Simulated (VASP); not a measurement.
Consider NaH.

```
Na H
1.0
     2.95512    0.00000    0.00000
     0.00000    2.95512    0.00000
     0.00000    0.00000    2.95512
Na H
1 1
Direct
  0.00000 0.00000 0.00000
  0.50000 0.50000 0.50000
```

Space group Pm-3m; a cell that goes back to a database of computed crystals (as listed there, or changed since), not necessarily the ambient phase; computed pressure about −2 GPa in this cell.

Method: Kohn-Sham DFT of a periodic cell, PBE, VASP PAW PBE potentials, gw, light (VASP).

Q: What can the converged valence pseudo-density and electron localisation function tell about the bonding?

A: Na–H (2.56 Å): the density is about 0.06 e/Å³ at the midpoint; the ELF climbs to about 1 towards the hydrogen (an ionic contact to a hydride ion).

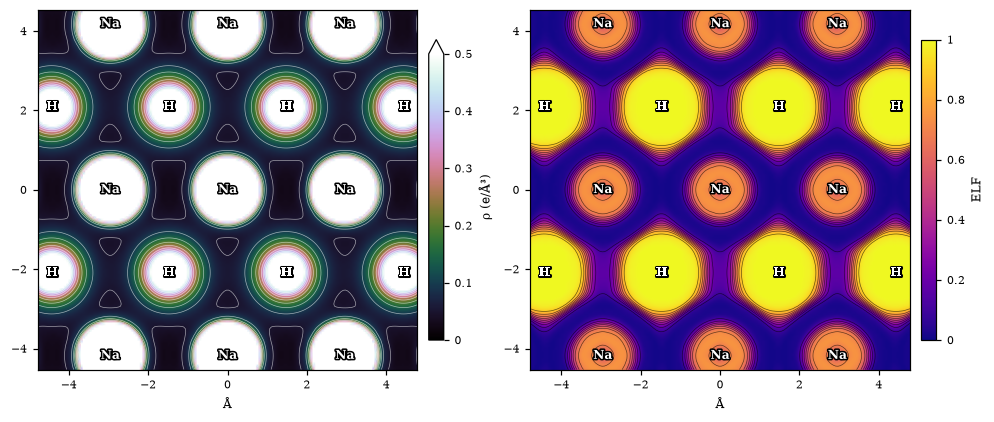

Computed valence pseudo-density and electron localisation function on the (011) plane of the conventional cell, in this order. 

Cost: the PBE single point behind this (2 atoms in its input) took 3 s (wall time) on one MPI rank of AMD EPYC 9R45 (Zen 5). Command: `mpirun -np 1 vasp_std > vasp.out`. The host was shared with other jobs, which can slow a run.
